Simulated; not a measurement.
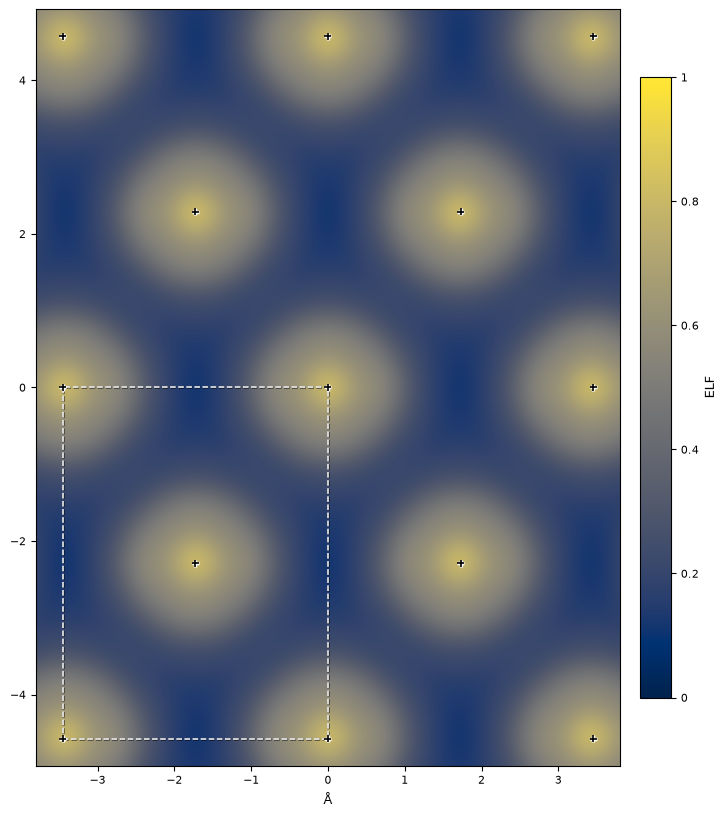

The electron localisation function on a plane through atoms (crosses mark nuclei in the plane).

All numbers below come from an electronic-structure code, DFT PBE, scalar-relativistic, plane waves, PAW.

Candidates:
A. Au, a = 3.24 Å, b = 3.24 Å, c = 3.46 Å, α = 90.00°, β = 90.00°, γ = 90.00°. Space group I4/mmm; a structure from a database of computed crystals, not necessarily the ambient phase; changed on purpose from its base cell (biaxial strain in the a-b plane, c and atoms relaxed: -2.0 %).
B. Al$_{2}$Ru, a = 4.70 Å, b = 7.98 Å, c = 8.78 Å, α = 90.00°, β = 90.00°, γ = 90.00°. Space group Fddd; a structure from a database of computed crystals, not necessarily the ambient phase; computed pressure about 4 GPa in this cell; computed without spin polarisation.

**Which candidate gave the map?**

Candidate A: Au on the (110) plane of the conventional cell, which holds Au. Au–Au (2.87 Å): the ELF is about 0.20 at the midpoint (no shared electron pair shows on this line).

Wall-clock times: PBE single point (6 atoms), 27 s on one thread of Intel Xeon Platinum 8259CL (Skylake/Cascade Lake); PBE cell relaxation (2 atoms), 47 s on one thread of Intel Xeon 6975P-C (Granite Rapids). This isn't a like-for-like benchmark. The hosts were shared, so the times are rough. The program was a development build.
